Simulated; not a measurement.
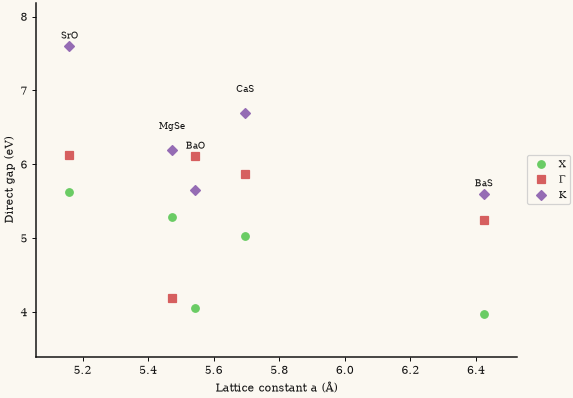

Direct gap at each named k point, for five rocksalt crystals against the lattice constant, each in a cell relaxed with r2SCAN. All by the program with PBE0, without spin-orbit coupling, no moments; potentials: built-in PAW set.

Does the value at Γ follow the lattice constant?

No: there is no clear trend (correlation −0.21). More than one element changes from compound to compound, so size isn't the only cause. The lowest value is 4.18 eV (MgSe) and the highest 6.12 eV (SrO).

| compound | a (Å) | k mesh | X (eV) | Γ (eV) | K (eV) | smallest gap found (eV) |
| --- | --- | --- | --- | --- | --- | --- |
| SrO | 5.160 | 6×6×6 | 5.63 | 6.12 | 7.60 | 5.53 |
| MgSe | 5.473 | 6×6×6 | 5.29 | 4.18 | 6.19 | 3.35 |
| BaO | 5.544 | 6×6×6 | 4.05 | 6.11 | 5.66 | 4.05 |
| CaS | 5.696 | 6×6×6 | 5.04 | 5.86 | 6.69 | 4.11 |
| BaS | 6.424 | 6×6×6 | 3.98 | 5.24 | 5.60 | 3.83 |

The PAW data sets were made with another functional. Spin-orbit coupling is left out, which matters for Ba and Se. SrO, MgSe, BaO and CaS: the k mesh is thin for exact exchange. In SrO, MgSe, CaS and BaS the smallest gap is indirect or lies off these points.

Cost: 5 timed runs behind this (PBE0 single point; inputs of 2 atoms) needed 12 s to 2.1 min of wall time each (median 47 s), on 2 threads of various Arm Neoverse and Intel Xeon processors (where recorded). Some hosts were shared, and the program was a development build.
